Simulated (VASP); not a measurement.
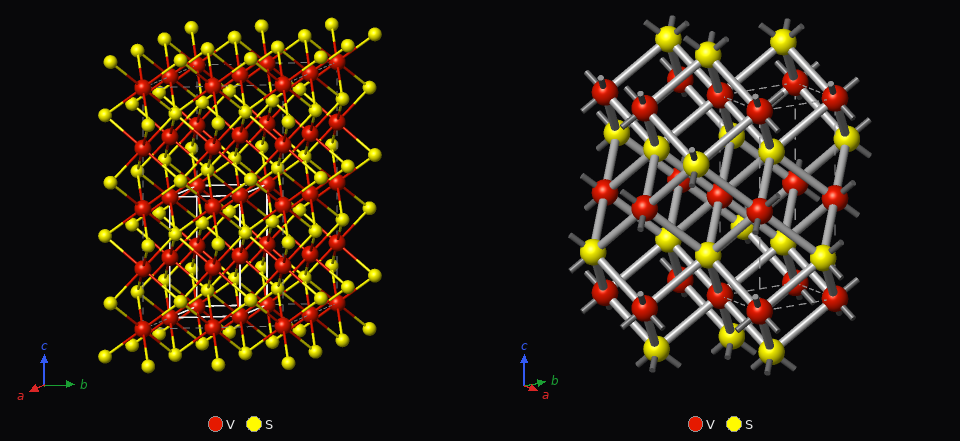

Left: the structure. Right: its underlying net. Nodes are coloured by element. Edges to nodes outside the piece are drawn as stubs.

The compound is VS (space group P6_3/mmc, No. 194), taken as an entry of the Crystallography Open Database, as set up for an electronic-structure calculation.

Bonds are taken as S–V below 2.7 Å. Atoms with one bond or none are removed and atoms with two bonds are replaced by edges, until no such atom is left.

The result is a binodal (6,6)-connected, three-periodic net: S is a 6-connected node; V is a 6-connected node, in the ratio 1:1. It is the nia net, known from NiAs. It is a single net, without interpenetration.

```json
{"node": "S", "links": "6", "point symbol": "4⁹·6⁶", "coordination sequence": "6 18 42 74"}
{"node": "V", "links": "6", "point symbol": "4¹²·6³", "coordination sequence": "6 20 42 74"}
```

Time and hardware: the PBE single point behind this (4 atoms in its input) took 3.2 min of wall time on one MPI rank of Intel Xeon Platinum 8488C (Sapphire Rapids). Command: `mpirun -np 1 vasp_std > vasp.out`. The host was shared with other jobs, which can slow a run.
